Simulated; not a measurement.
```
CELL_PARAMETERS angstrom
4.16371 0.00000 0.00000
0.00000 4.16371 0.00000
0.00000 0.00000 4.16371
ATOMIC_POSITIONS crystal
Ti 0.50000 0.50000 0.00000
Ti 0.00000 0.50000 0.50000
Ti 0.50000 0.00000 0.50000
O 0.00000 0.50000 0.00000
O 0.50000 0.00000 0.00000
O 0.00000 0.00000 0.50000
```

Space group Pm-3m; a structure from a database of computed crystals, not necessarily the ambient phase; changed on purpose from its base cell (volume × 1.10); computed pressure about −18 GPa in this cell; computed without spin polarisation.

Computed with DFT PBEsol, scalar-relativistic, plane waves, PAW.

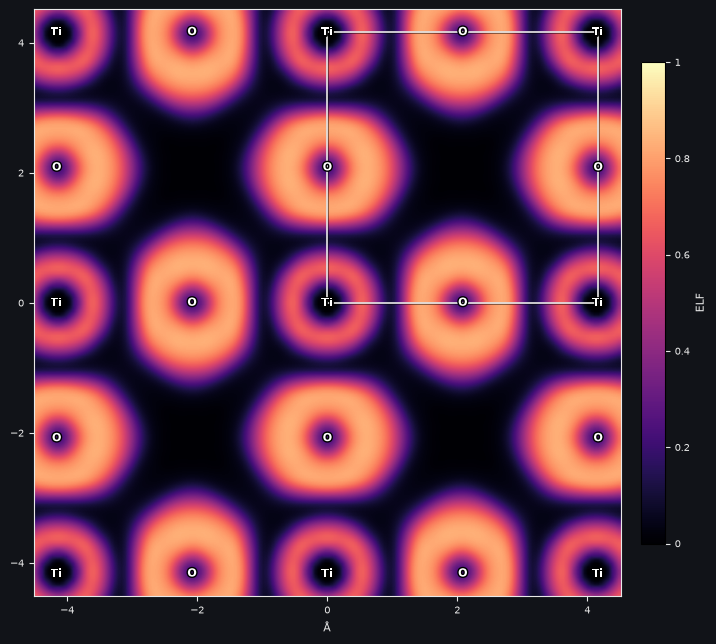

TiO. Electron localisation function on the (010) plane of the conventional cell.

In a PAW calculation such maps are meaningful between the atoms, not at the nuclei.

Read the bonding off the picture.

The plane passes through Ti and O nuclei. Ti–O (2.08 Å): the ELF peaks at about 0.80 in the valence shell of O, 0.6 Å from its nucleus, and is about 0.15 at the midpoint; no localised pair shows between them. The features right at Ti lie inside the PAW spheres, where the map follows smoothed inner orbitals and isn't to be read closely.

The PBEsol single point behind this (6 atoms in its input) took 9.9 s of wall time on one thread of AMD EPYC 7R43 (Zen 3), with a peak memory of 0.45 GiB. Launch command: `dft run input.yaml --threads 1 --pin off --max-ram 2560MiB --backend cpu --events-out ev --progress --plain --runs-dir out`. The host was shared with other jobs. The program was a development build.
